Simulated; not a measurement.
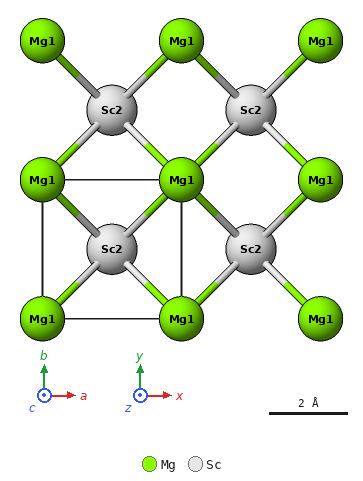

A scan of solid MgSc (Pm-3m): the cell is strained in shear in the xy plane, with the atoms kept at their fractional coordinates. x, y and z are the Cartesian axes of the input. The picture shows the reference cell. Style: ball-and-stick. Shown: the cell of the calculation, repeated 2 × 2 × 1 with one cell outlined, along the c axis.

These are results of DFT PBEsol, scalar-relativistic, plane waves, PAW, not measurements. (plane-wave cutoff 420 eV; k-point mesh 14 × 14 × 14; occupations gaussian; smearing width 0.15 eV; no spin polarisation). Energies (free energies at the smearing named) are counted from the cell as listed in its source, which wasn't relaxed.

```
Mg Sc
1.0
     3.59645    0.00000    0.00000
     0.00000    3.59645    0.00000
     0.00000    0.00000    3.59645
Mg Sc
1 1
Direct
  0.00000 0.00000 0.00000
  0.50000 0.50000 0.50000
```

**Predict the energy profile (the strain: −0.0600, −0.0450, −0.0300, −0.0150, 0.0000, 0.0150, 0.0300, 0.0375, 0.0450, 0.0525, 0.0600).**

| engineering shear strain | energy change (meV/atom) |
| --- | --- |
| −0.0600 | 13.4 |
| −0.0450 | 7.6 |
| −0.0300 | 3.4 |
| −0.0150 | 0.9 |
| 0.0000 | 0.0 |
| 0.0150 | 0.9 |
| 0.0300 | 3.4 |
| 0.0375 | 5.3 |
| 0.0450 | 7.6 |
| 0.0525 | 10.3 |
| 0.0600 | 13.4 |

Points that are alike by symmetry were computed once.

The lowest computed point lies at the strain 0.00 (0.0 meV/atom). The end points stand at 13.4 meV/atom (−0.06) and 13.4 meV/atom (0.06). The unrelaxed reference is under a pressure of −1.4 GPa. The distortion takes the space group from Pm-3m to Cmmm. At the strain −0.06 the cell of the drawing goes a 3.596 → 3.598 Å, b 3.596 → 3.598 Å, γ 90.0° → 93.4°.

Time and hardware: 7 of the runs behind this (PBEsol single point; inputs of 2 atoms) took 7.7 to 35 s of wall time each (median 27 s), on one thread (processor not recorded). The program was a development build.
